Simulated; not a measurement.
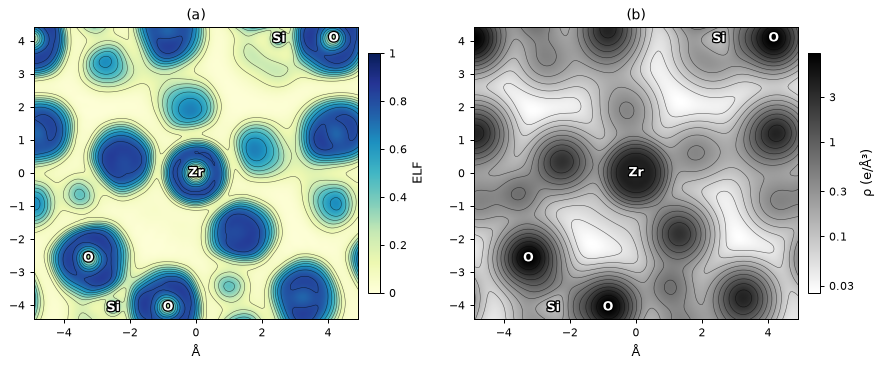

The picture shows: ZrSiO₄. (a) ELF; (b) valence charge density (pseudo) on the (111) plane of the conventional cell.

Space group I4₁/amd; a point of a scan over the structure, not its minimum; not relaxed (largest force 0.7 eV/Å); computed pressure about −19 GPa in this cell; PAW files of the earlier set (soft_1).

Theory: DFT LDA, scalar-relativistic, plane waves, PAW.

Core electrons are frozen (PAW), and the valence fields are smoothed inside the atomic spheres.

Q: Interpret the plot.

A:
- The plane passes through Zr, Si and O nuclei.
- Atoms just off the plane (Zr, 0.9 Å away, Si, 0.9 Å away and O, 0.4 Å away) can leave unmarked features too.
- Si–O (1.67 Å): the density is about 1.1 e/Å³ at the midpoint; the ELF peaks at about 0.85 between the atoms (a shared but strongly polarised pair).
- Between the atoms the lowest density in this plane is 0.03 e/Å³.
- The features right at Zr lie inside the PAW spheres, where the map follows smoothed inner orbitals and isn't to be read closely.

The LDA single point behind this (12 atoms in its input) took 5.1 s of wall time on 4 threads of Arm Neoverse V2, with a peak memory of 0.64 GiB. Command: `dft run input.yaml --threads 4 --pin off --max-ram 8192MiB --backend cpu --events-out ev --progress --plain --runs-dir out`. The host was shared with other jobs. The program was a development build.
